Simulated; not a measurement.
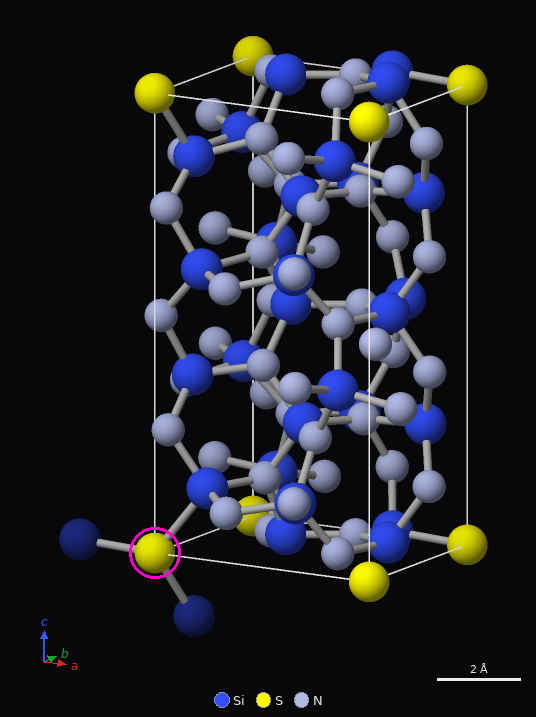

Figure: ball-and-stick view slightly off an axis. Thin lines show the simulation cell, with boundary atoms drawn in all their periodic places. The neighbours of the ringed atom that lie outside the box are added in fainter colours.

The composition is Si24SN31.

> Give the coordination environment of N.

Each N has three Si at about 1.7 to 1.8 Å.

> What sits at the ringed site, and what is around it?

It is the only sulfur atom in the cell, bonded to three Si at about 2.0 to 2.1 Å.

> Describe the bonded network.

The bonds build a three-dimensional framework.

It derives from a structure listed in the Materials Project, repeated into a supercell with a point defect put in. The atoms were relaxed in a fixed cell with the program, DFT, PBE, plane-wave PAW, scalar-relativistic.

At this level of theory the cell isn't at rest (compressed, at 10 GPa), so its distances can differ from those at equilibrium, the more so the softer the solid.

The run behind this (56 atoms in its input) needed 6.4 min (wall time) on 4 threads of Intel Xeon 6975P-C (Granite Rapids), with a peak memory of 3.6 GiB. The host was shared, and the program was a development build.
